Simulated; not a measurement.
System: H, space group I4/mmm (No. 139).

Input of the run:
```
crystal:
  lattice:
    - [-1.1859625152, 1.1859625152, 1.6704834817]
    - [1.1859625152, -1.1859625152, 1.6704834817]
    - [1.1859625152, 1.1859625152, -1.6704834817]
  atoms:
    - { symbol: H, position: [0.8888813905, 0.8888813905, 0.0] }
    - { symbol: H, position: [0.1111186095, 0.1111186095, 0.0] }
basis:
  ecutwfc: 420
kpoints:
  mp_grid: { grid: [8, 8, 8] }
hamiltonian:
  xc: pbe
scf:
  occupations: { method: fixed }
output:
  eigenvalues: true
phonons:
  method: dfpt
  dielectric: true
  rigid_motions: translations
  eigenvectors: true
```

How it was computed, with an electronic-structure code: infrared-active and silent optical phonons at the zone centre of an insulator with atoms at rest in the given cell, intensity summed over the level, zero macroscopic field, imaginary frequencies are negative; PAW. Level: PBE, no spin polarisation.

- wave cutoff: 420 eV
- k mesh: 8×8×8
- occupations: fixed
- pressure: 14 GPa

Describe the result: the zone-centre optical phonon frequencies (the three acoustic modes are left out).

No frequency is imaginary, so the structure is stable to these displacements (zone-boundary modes weren't tested here). The highest mode lies at 4334.0 cm⁻¹. The optical modes lie at 319.0 (×2), 4334.0 cm⁻¹.

| frequency (cm⁻¹) | degeneracy |
| --- | --- |
| 319.0 | 2 |
| 4334.0 | 1 |

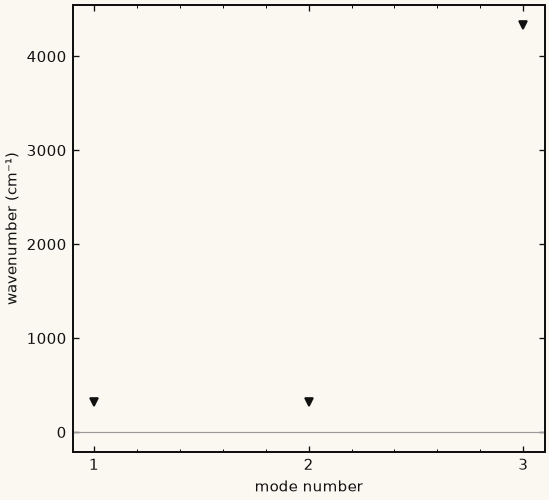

Limits of the calculation: coarse k mesh; weakly bound, no dispersion correction.

Timing: the PBE phonon run behind this needed 14 s of wall time on one thread (processor not recorded). The program was a development build.
